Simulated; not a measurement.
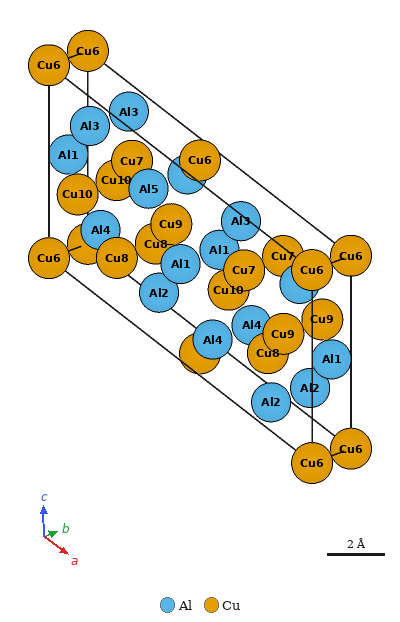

The input geometry of the first run (spheres-only view of the cell 2 times as large as that of the calculation, set on its symmetry axes, seen slightly off an axis; atoms are numbered from 1 in the order of the input). An atom can appear more than once, as a periodic image.

## Mending a single-point calculation on AlCu

System: AlCu (C2/m, 10 atoms in the cell).
Method of the first run: DFT, PBE, plane waves, PAW.

The structure derives from an entry of the Crystallography Open Database. Text and figures count atoms from 1; the logs count them from 0 in places.

**Input, the first run**
```yaml
crystal:
  lattice:
    - [4.1032876783, 0.0, 0.0]
    - [0.0, 9.9347792752, 0.0]
    - [2.0516438391, 4.9608842173, 3.4594814235]
  atoms:
    - { symbol: Al, position: [0.0, 0.5, 0.0] }
    - { symbol: Al, position: [0.694914391, 0.8505626135, 0.610171218] }
    - { symbol: Al, position: [0.305085609, 0.1494373865, 0.389828782] }
    - { symbol: Al, position: [0.3834492198, 0.7616468099, 0.2331015604] }
    - { symbol: Al, position: [0.6165507802, 0.2383531901, 0.7668984396] }
    - { symbol: Cu, position: [0.0, 0.0, 0.0] }
    - { symbol: Cu, position: [0.0173208947, 0.2754721303, 0.9653582107] }
    - { symbol: Cu, position: [0.9826791053, 0.7245278697, 0.0346417893] }
    - { symbol: Cu, position: [0.3370785454, 0.4460938092, 0.3258429092] }
    - { symbol: Cu, position: [0.6629214546, 0.5539061908, 0.6741570908] }
basis:
  ecutwfc: 420
kpoints:
  mp_grid: { grid: [9, 4, 10] }
hamiltonian:
  xc: pbe
scf:
  occupations: { method: gaussian, width: 0.1 }
  max_iter: [1, 2]
output:
  forces: true
  eigenvalues: true
  stress: true
```

Command:
```bash
dft run input.yaml --threads 4 --pin off --max-ram 10240MiB --backend cpu --events-out ev --progress --plain --runs-dir out
```

Hardware: 4 threads of Arm Neoverse V2, 24 GiB of memory available, shared host.

**Output (the first run)**
```
Error: YAML parse error: error: line 25 column 13: expected string scalar
  --> <input>:25:13
   |
23 | scf:
24 |   occupations: { method: gaussian, width: 0.1 }
25 |   max_iter: [1, 2]
   |             ^ expected string scalar
26 | output:
27 |   forces: true
   |
```

Q: What went wrong, and how is the input to be mended?

A: A setting was made wrong on purpose: a value of the wrong type. The program refused the input: “YAML parse error: error: line 25 column 13: expected string scalar --> <input>:25:13 | 23 | scf: 24 | occupations: { method: gaussian, width: 0.1 } 25 | max_iter: [1, 2] | ^ expected string scalar 26 | output: 27 | forces: true |”

A run of the same system that converges differs from this input as follows (lines with − go, lines with + come):
```diff
-  max_iter: [1, 2]
```

**Output, shortened to warnings, some set-up lines, iterations and results (the second run)**
```
Warning: crystal.symmetry: narrowed to the stabiliser of the k-point mesh — unitary ops 4 → 2; excluded 2 operations that carry a point of the 9×4×10 mesh (shift [0, 0, 0]) off the mesh (the run samples exactly the mesh kpoints.mp_grid names, as under crystal.symmetry.detect: false, and its converged state has the mesh's symmetry, not the crystal's; ε∞, the Born charges and the force constants of …
Basis set: ecut = 420 eV, 2771 PW (Γ), exchange–correlation on 60×144×90 points (8 copies of the dense FFT grid, shifted against one another)
Symmetry: 2 space group operations
k-points: 182 of 360
Initial density: superposition of atomic densities (neutral atoms: chi_scale 0, normalization atom), corrected by the library's trained network
[...]
SCF iter   1: F=—  HF=-35815.583681 eV  |F-HF|=—  |Δ(HF+E_count)|=         —  Δρ=3.31e-3  dr2=1.38e-2  ethr=1.77e-3  ⟨swp⟩=6.9  Hψ=48140  notcnv=0  defer=148
SCF iter   2: F=—  HF=-35815.583009 eV  |F-HF|=—  |Δ(HF+E_count)|=   6.72e-4  Δρ=1.23e-3  dr2=3.18e-3  ethr=1.25e-5  ⟨swp⟩=2.0  Hψ=19088  notcnv=0  defer=183
SCF iter   3: F=—  HF=-35815.582715 eV  |F-HF|=—  |Δ(HF+E_count)|=   2.93e-4  Δρ=8.34e-4  dr2=1.75e-3  ethr=2.89e-6  ⟨swp⟩=2.2  Hψ=16100  notcnv=0  defer=183
SCF iter   4: F=—  HF=-35815.582459 eV  |F-HF|=—  |Δ(HF+E_count)|=   2.56e-4  Δρ=1.87e-4  dr2=1.76e-4  ethr=1.59e-6  ⟨swp⟩=2.3  Hψ=15589  notcnv=0  defer=183
SCF iter   5: F=—  HF=-35815.582437 eV  |F-HF|=—  |Δ(HF+E_count)|=   2.22e-5  Δρ=2.78e-4  dr2=7.64e-5  ethr=1.60e-7  ⟨swp⟩=2.0  Hψ=16882  notcnv=0  defer=183
SCF iter   6: F=—  HF=-35815.582399 eV  |F-HF|=—  |Δ(HF+E_count)|=   3.85e-5  Δρ=9.80e-5  dr2=1.03e-5  ethr=6.95e-8  ⟨swp⟩=2.0  Hψ=16985  notcnv=0  defer=183
SCF iter   7: F=—  HF=-35815.582398 eV  |F-HF|=—  |Δ(HF+E_count)|=   9.74e-7  Δρ=2.29e-5  dr2=1.03e-6  ethr=9.38e-9  ⟨swp⟩=2.0  Hψ=16542  notcnv=0  defer=183
SCF iter   8: F=—  HF=-35815.582398 eV  |F-HF|=—  |Δ(HF+E_count)|=   2.63e-8  Δρ=8.30e-6  dr2=8.78e-8  ethr=9.09e-11  ⟨swp⟩=7.9  Hψ=52849  notcnv=0
SCF iter   9: F=-35815.582398 eV  HF=-35815.582398 eV  |F-HF|=4.83e-8  |Δ(HF+E_count)|=   4.21e-9  Δρ=6.82e-6  dr2=3.95e-8  ethr=7.98e-11  ⟨swp⟩=4.0  Hψ=37297  notcnv=0
SCF 1 converged in 9 iterations: F = -35815.582398 eV  dr2 = 3.95e-8
SCF converged after 9 iterations
Free energy (F): -35815.582398 eV
Harris-Foulkes:  -35815.582398 eV  (|F-HF|=4.83e-8)
Internal energy: -35815.570656 eV  (E = F + TS)
E sigma→0 (E₀):  -35815.576527 eV
Entropy (-TS):   -0.011742 eV (-1.174 meV/atom)
Fermi energy:    11.904944 eV
--- Per-component energies (eV) ---
  E_band       = -2249.237855
  E_kinetic    = 1615.005254
  E_local      = -28354.989780  (includes V_loc(G=0)·N_el)
  E_nonlocal   = 1979.549285
  E_hartree    = 12743.649889
  E_xc         = -650.735062
  E_vxc        = -728.507230  (∫ρ·V_xc dr)
  E_paw        = -10634.620188  (= ΣΔE_a)
  E_vpaw       = -2247.586499  (= ΣTr[D̂ρ^β])
  E_aug_tail   = 0.001399  (compensation charges beyond the density's cutoff)
  E_ewald      = -12513.431453
  E_smearing   = -0.011742  (= −TS)
  E_closure    = -0.000000  (closes the sum)
  Σ components = -35815.582398   (vs F -35815.582398, Δ=0.00e0)
--- Forces (eV/Å), atoms counted from 1 ---
  atom   1  Al     0.00000000     0.00000000     0.00000000
  atom   2  Al    -0.00538669    -0.01143003     0.00005089
  atom   3  Al     0.00538669     0.01143003    -0.00005089
  atom   4  Al    -0.00035698    -0.00454989    -0.00274592
  atom   5  Al     0.00035698     0.00454989     0.00274592
  atom   6  Cu     0.00000000     0.00000000     0.00000000
  atom   7  Cu    -0.00048494    -0.00555574    -0.00484490
  atom   8  Cu     0.00048494     0.00555574     0.00484490
  atom   9  Cu     0.00180833    -0.00202441    -0.00094811
  atom  10  Cu    -0.00180833     0.00202441     0.00094811
  max |Σ_I F_I| component: 0.00e0 eV/Å
--- Stress (GPa, compression-positive) ---
       -0.261298       0.096027      -0.011580
        0.096027       0.339142       0.034638
       -0.011580       0.034638      -0.062537
  P = ⅓ Tr σ = 0.0051 GPa (0.051 kbar)
```

**The two runs side by side**

| quantity | the first run | the second run |
| --- | --- | --- |
| outcome | refused | converged |
| free energy per atom (eV) | – | −3581.5582 |
| gap on the mesh (eV) | – | 0.00 |
| pressure (GPa) | – | 0.01 |
| volume per atom (Å³) | – | 14.10 |
| largest force (eV/Å) | – | 0.013 |
| SCF iterations | – | 9 |
| irreducible k-points | – | 182 |
| plane waves at Γ | – | 2771 |

Notes on the second run: The program warns: the k-point mesh lowers the symmetry that the run can use.
